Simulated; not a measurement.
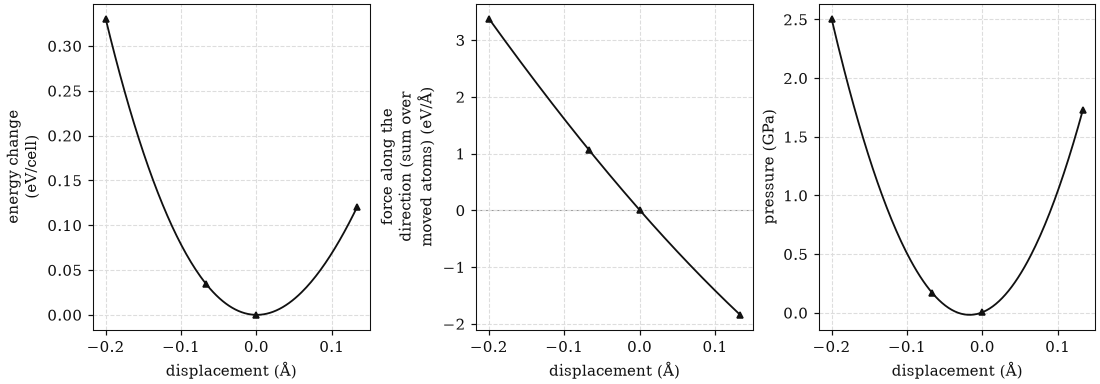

**Figure.** Energy change, force along the direction (sum over moved atoms) and pressure against displacement for MoN₂, space group C2/m (No. 12).

The energy rises on both sides of the starting structure, which is therefore the lowest of these points. The energy change is 0.3306 eV/cell at displacement −0.2000 Å and 0.1199 eV/cell at 0.1333 Å; the lowest computed point is at displacement 0.0000 Å (0.0000 eV/cell). The force along the direction (sum over moved atoms) falls from 3.38 eV/Å at displacement −0.2000 Å to −1.84 eV/Å at 0.1333 Å, and changes sign near 0.00 Å. The pressure goes from 2.508 GPa at displacement −0.2000 Å to 1.728 GPa at 0.1333 Å, not monotonically, with a low of 0.004 GPa at 0.0000 Å.

Method: one atom of a crystal moved along a line, all else fixed, by plane-wave density functional theory with PAW datasets, free energies less that of the undisturbed cell, pressure positive in compression; scalar-relativistic. Level: PBEsol, no spin polarisation.

wave cutoff 420 eV; k mesh 14×14×14; occupations Gaussian; smearing width 0.15 eV; k shift (0, 0, 0) (mesh steps); start relaxed; moved atom 1; direction (0, 0, 1) (Cartesian unit vector).

The given structure:
```xyz
6
Lattice="5.3561 -1.7519 0.6797 5.3561 1.7519 0.6797 -1.0904 0.0000 3.5545" Properties=species:S:1:pos:R:3 pbc="T T T"
Mo    3.2521    0.0000    2.9503
Mo    6.3698    0.0000    1.9635
N     1.7828    0.0000    1.2940
N     7.8391    0.0000    3.6198
N     4.4719    0.0000    1.3915
N     5.1500    0.0000    3.5223
```

Run times: 4 of the runs behind this (PBEsol single point; inputs of 6 atoms) needed 38 to 60 s of wall time each, on one thread of AMD EPYC 9R45 (Zen 5). Launch command: `dft run input.yaml --threads 1 --pin off --max-ram 2560MiB --backend cpu --events-out ev --progress --plain --runs-dir out`. The hosts were shared, and the program was a development build.
